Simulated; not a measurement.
```xyz
48
Lattice="4.7192 0.0000 0.0000 0.0000 9.4325 0.0000 0.0000 0.0000 14.7256" Properties=species:S:1:pos:R:3 pbc="T T T"
Si    3.5394    2.3581    6.4317
Si    1.1798    7.0744    6.4317
Si    1.1798    2.3581   13.7945
Si    3.5394    7.0744   13.7945
Si    2.3596    0.0000    2.7503
Si    0.0000    4.7163    2.7503
Si    0.0000    0.0000   10.1131
Si    2.3596    4.7163   10.1131
Si    0.0000    0.0000    4.6125
Si    2.3596    4.7163    4.6125
Si    2.3596    0.0000   11.9753
Si    0.0000    4.7163   11.9753
Si    3.5394    2.3581    0.9311
Si    1.1798    7.0744    0.9311
Si    1.1798    2.3581    8.2939
Si    3.5394    7.0744    8.2939
O     1.1798    0.5984    3.6814
O     3.5394    5.3147    3.6814
O     3.5394    0.5984   11.0442
O     1.1798    5.3147   11.0442
O     1.1798    4.1179    3.6814
O     3.5394    8.8341    3.6814
O     3.5394    4.1179   11.0442
O     1.1798    8.8341   11.0442
O     2.3596    2.9565    0.0000
O     0.0000    7.6728    0.0000
O     0.0000    2.9565    7.3628
O     2.3596    7.6728    7.3628
O     0.0000    1.7597    0.0000
O     2.3596    6.4760    0.0000
O     2.3596    1.7597    7.3628
O     0.0000    6.4760    7.3628
O     2.9495    3.5372    5.5221
O     0.5899    8.2534    5.5221
O     0.5899    3.5372   12.8849
O     2.9495    8.2534   12.8849
O     2.9495    1.1791    1.8407
O     0.5899    5.8953    1.8407
O     0.5899    1.1791    9.2035
O     2.9495    5.8953    9.2035
O     4.1293    3.5372    1.8407
O     1.7697    8.2534    1.8407
O     1.7697    3.5372    9.2035
O     4.1293    8.2534    9.2035
O     4.1293    1.1791    5.5221
O     1.7697    5.8953    5.5221
O     1.7697    1.1791   12.8849
O     4.1293    5.8953   12.8849
```

Space group Fddd; a structure from a database of computed crystals, not necessarily the ambient phase; not relaxed (largest force 0.4 eV/Å); computed pressure about 5 GPa in this cell.

Method: Kohn-Sham DFT of a periodic cell, PBE, built-in PAW.

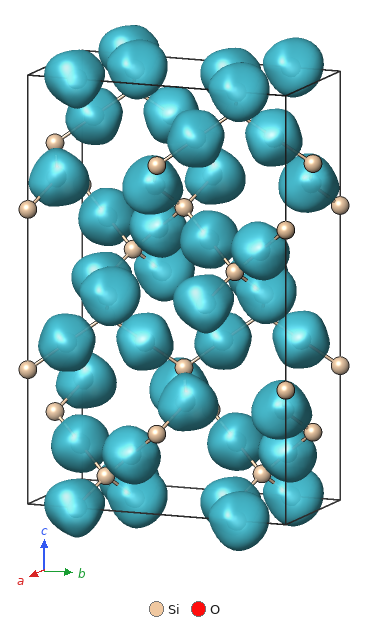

SiO2. Isosurface of the electron localisation function at 0.65 (cyan), seen slightly off an axis. Core shells and regions of very low density are left out. Sticks mark near contacts.

In a PAW calculation such maps are meaningful between the atoms, not at the nuclei.

Identify the bonds, lone pairs and shells in this picture.

The ELF exceeds this value in 32 regions on O in which the atom's valence shell and bonds are merged, counted in one cell of 48 atoms. Regions shared between cells count once.

Values along the shortest contacts:
Si–O (1.60 Å): the ELF peaks at about 0.85 between the atoms: a polar covalent bond.

Run time: the PBE single point behind this (12 atoms in its input) took 3.1 s of wall time on 4 threads of Arm Neoverse V2, with a peak memory of 0.56 GiB. Command: `dft run input.yaml --threads 4 --pin off --max-ram 11264MiB --backend cpu --events-out ev --progress --plain --runs-dir out`. The host was shared with other jobs. The program was a development build.
